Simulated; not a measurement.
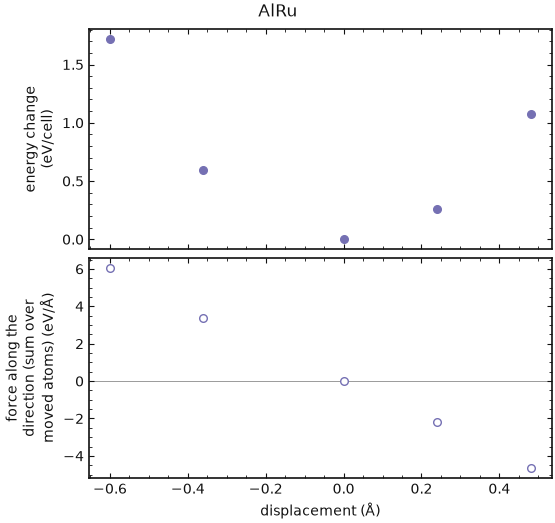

The plot gives the computed energy change and force along the direction (sum over moved atoms) against displacement for AlRu, space group Pm-3m (No. 221).

Structure:
```xyz
8
Lattice="-2.9764 2.9764 2.9764 2.9764 -2.9764 2.9764 2.9764 2.9764 -2.9764" Properties=species:S:1:pos:R:3 pbc="T T T"
Al    0.0000    0.0000    2.9764
Al    0.0000    0.0000    0.0000
Al    2.9764    0.0000    0.0000
Al    0.0000    2.9764    0.0000
Ru    1.4882    1.4882    1.4882
Ru    1.4882    1.4882   -1.4882
Ru    1.4882   -1.4882    1.4882
Ru   -1.4882    1.4882    1.4882
```

How it was computed, with an electronic-structure code: one atom of a crystal moved along a line, all else fixed, by plane-wave density functional theory with PAW datasets, free energies less that of the undisturbed cell; scalar-relativistic. Level: PBEsol, no spin polarisation.

```
       setting                              value
   wave cutoff                             420 eV
        k mesh                           14×14×14
   occupations                           Gaussian
smearing width                            0.15 eV
       k shift             (0, 0, 0) (mesh steps)
         start                            relaxed
    moved atom                                  1
     direction  (0, 0, 1) (Cartesian unit vector)
```

The point at displacement −0.12 Å is left out of the plot. What does the calculation give there?

```json
{"displacement (Å)": "-0.12", "energy change (eV/cell)": "0.07", "force along the direction (sum over moved atoms) (eV/Å)": "1.1"}
```

Timing: 6 of the runs behind this (PBEsol single point; inputs of 8 atoms) took 12 to 34 s of wall time each (median 33 s), on one thread of AMD EPYC 9R45 (Zen 5). Launch command: `dft run input.yaml --threads 1 --pin off --max-ram 2560MiB --backend cpu --events-out ev --progress --plain --runs-dir out`. The hosts were shared, so the times are rough. The program was a development build.
